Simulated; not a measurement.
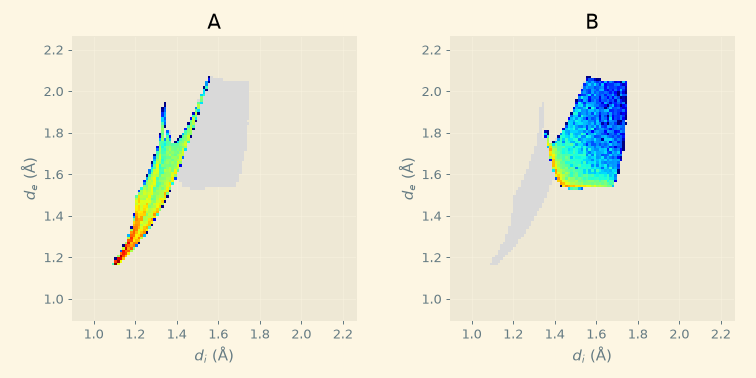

Fingerprint plots of the Hirshfeld surface computed for one Si₂ unit (covalently bonded non-metal atoms) in YSi2Ni2 in space group I4/mmm, each panel colouring one kind of contact over the whole plot in grey. The kinds are Si···Ni, Si···Y, in shuffled order.

The surface is where the fragment's share of the procrystal density (the sum of the densities of spherically averaged neutral Hartree-Fock atoms) equals one half. d_i and d_e are the distances from the surface to the nearest nucleus inside and outside. From Rb on the atoms have core potentials, so only their outer electrons count.

Source of the atomic positions: coordinates from a relaxation at fixed volume with DFT PBE, scalar-relativistic, plane waves, PAW.

```cif
data_structure
_symmetry_space_group_name_H-M 'I4/mmm'
_symmetry_Int_Tables_number 139
_cell_length_a 3.8812
_cell_length_b 3.8812
_cell_length_c 9.3912
_cell_angle_alpha 90.000
_cell_angle_beta 90.000
_cell_angle_gamma 90.000
_cell_volume 141.47
loop_
_atom_site_label
_atom_site_type_symbol
_atom_site_symmetry_multiplicity
_atom_site_Wyckoff_symbol
_atom_site_fract_x
_atom_site_fract_y
_atom_site_fract_z
_atom_site_occupancy
Y1 Y 2 a 0.00000 0.00000 0.00000 1
Si1 Si 4 e 0.00000 0.00000 0.37462 1
Ni1 Ni 4 d 0.00000 0.50000 0.25000 1
```

Which panel shows which contact, and what share of the surface does each take?

A: Si···Ni, 66 % of the area, smallest d_i + d_e about 2.3 Å. B: Si···Y, 34 % of the area, smallest d_i + d_e about 3.0 Å.

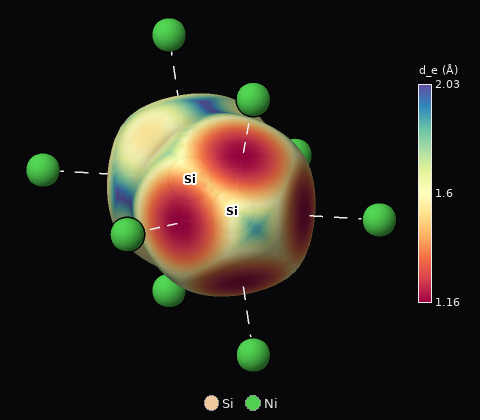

Hirshfeld surface computed for one Si₂ unit (covalently bonded non-metal atoms) in YSi2Ni2 in space group I4/mmm, coloured by d_e. Dashed lines lead to the closest neighbours outside.

The PBE fixed-volume relaxation behind this (5 atoms in its input) took 88 s of wall time on one thread (processor not recorded). The program was a development build.
